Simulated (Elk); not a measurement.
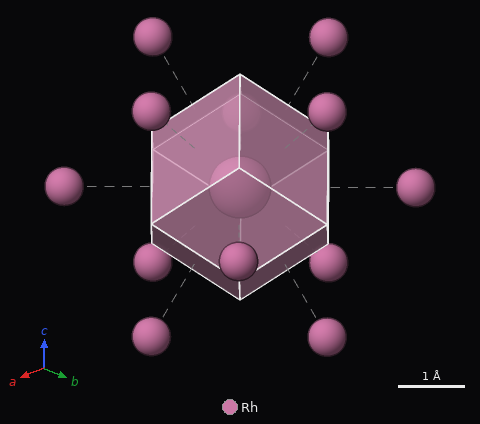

Voronoi–Dirichlet polyhedron, computed geometrically; every face belongs to one neighbour and no atomic radii are used. Central atom: Rh (4a) in Rh; faces take the colour of the neighbour behind them. Geometry: the structure of a calculation's input, shown in its standard cell.

Rh, space group Fm-3m (No. 225), a = 3.806 Å, b = 3.806 Å, c = 3.806 Å, α = 90.00°, β = 90.00°, γ = 90.00°

```csv
site,Wyckoff,x,y,z
Rh,4a,0.0000,0.0000,0.0000
```

Q: How many faces does the cell have, and of which kinds?

A: 12 faces, index ⟨0,12,0,0⟩: a rhombic dodecahedron, as in the face-centred cubic structure.

Q: Tabulate the neighbours by distance and solid angle.

A:
```
neighbour  faces  distance (Å)  solid angle (% of sphere)
       Rh     12          2.69                      100.0
```

Cost: the calculation behind this needed 23 s on one thread (processor not recorded).
